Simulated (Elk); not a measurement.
A structure file:

```yaml
crystal:
  lattice:
    - [2.75501, 0.00000, 0.00000]
    - [-1.37751, 2.38591, 0.00000]
    - [0.00000, 0.00000, 4.26784]
  atoms:
    - { symbol: Li, position: [0.00000, 0.00000, 0.00000] }
    - { symbol: Pt, position: [0.66667, 0.33333, 0.50000] }
```

What structure is this?

The compound is LiPt. Its lattice is primitive hexagonal, its space group P-6m2 (No. 187). Cell content 1 Li, 1 Pt; Z = 1. Each Li atom is coordinated by six Li and six Pt in an anticuboctahedral arrangement (2.76 Å to Li, 2.66 Å to Pt). Pt is coordinated by six Li and six Pt in an anticuboctahedral arrangement (2.66 Å to Li, 2.76 Å to Pt). The bonds build a three-dimensional framework.

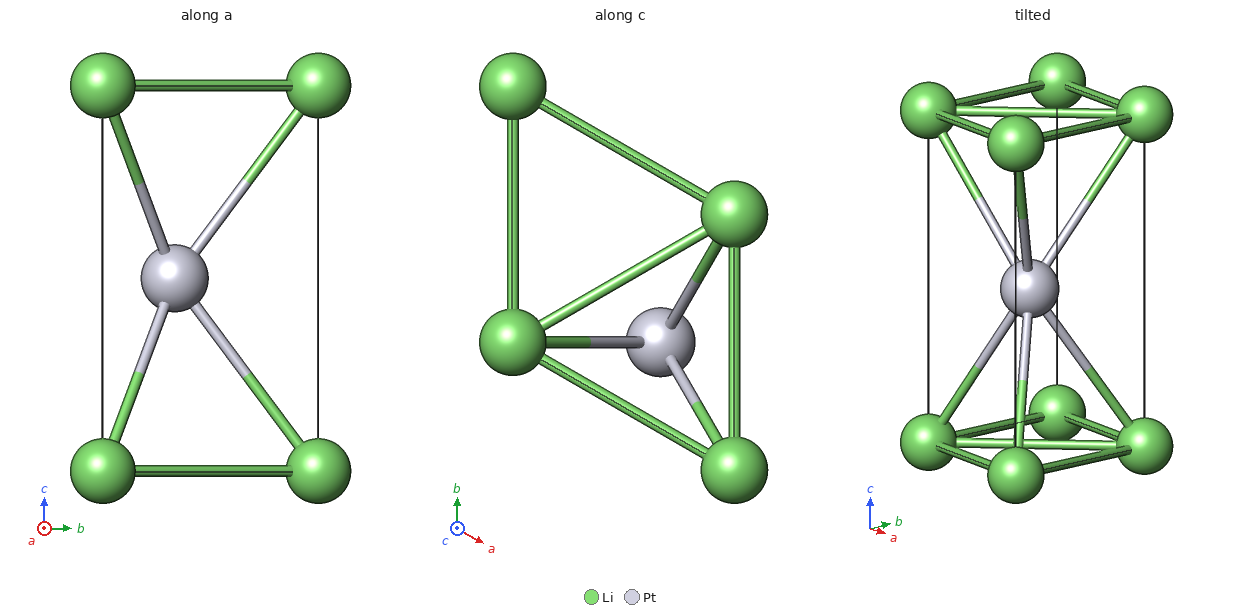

Crystal structure, ball-and-stick style, seen along the a axis, along the c axis and slightly off an axis. The frame is the conventional unit cell; atoms at its boundary are shown with their periodic copies. Colours: lithium green, platinum light grey.

Provenance: a structure as deposited in the Crystallography Open Database. The cell was then strained or its atoms displaced on purpose. Elk was used for an electronic-structure calculation on it.

The Elk run behind this (2 atoms in its input) took 2.2 min of wall time on one thread (processor not recorded).
